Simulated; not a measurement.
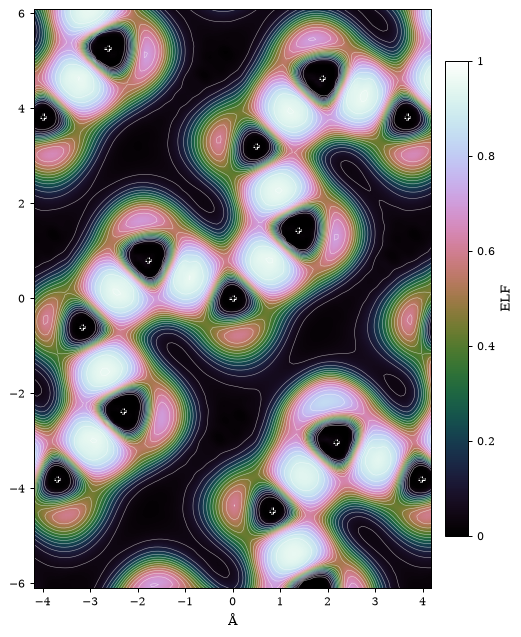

The electron localisation function on a plane through atoms (crosses mark nuclei in the plane).

The calculation used DFT PBE, scalar-relativistic, plane waves, PAW.

Candidates:
A. SiO₂, a = 5.11 Å, b = 5.11 Å, c = 5.59 Å, α = 90.00°, β = 90.00°, γ = 120.00°. Space group P6₄22; a structure from a database of computed crystals, not necessarily the ambient phase.
B. B₁₇P₁₈ (cell charge −2, with a compensating background) (cell with a defect), a = 7.67 Å, b = 7.67 Å, c = 7.67 Å, α = 77.45°, β = 77.45°, γ = 77.45°. The program warned that a starting moment wasn't kept; spin-polarised, but the moments vanished.
C. Mo₂N, a = 4.25 Å, b = 4.25 Å, c = 8.03 Å, α = 90.00°, β = 90.00°, γ = 90.00°. Space group I4₁/amd; computed without spin polarisation.

Q: Which candidate gave the map?

A: Candidate B: B₁₇P₁₈ on the (011̄) plane of the calculation cell, which holds B and P. B–P (1.99 Å): the ELF peaks at about 0.95 between the atoms, as expected for a shared electron pair.

Wall time of the runs: PBE relaxation (35 atoms), 63 s on 4 threads; PBE cell relaxation (2 runs, 6 to 9 atoms), 23 s to 4.3 min each on 1 to 2 threads. They ran on AMD EPYC 7B13 (Zen 3) or Arm Neoverse V1. The times give a sense of scale, and aren't a controlled comparison. The hosts were shared, so the times are rough. The program was a development build.
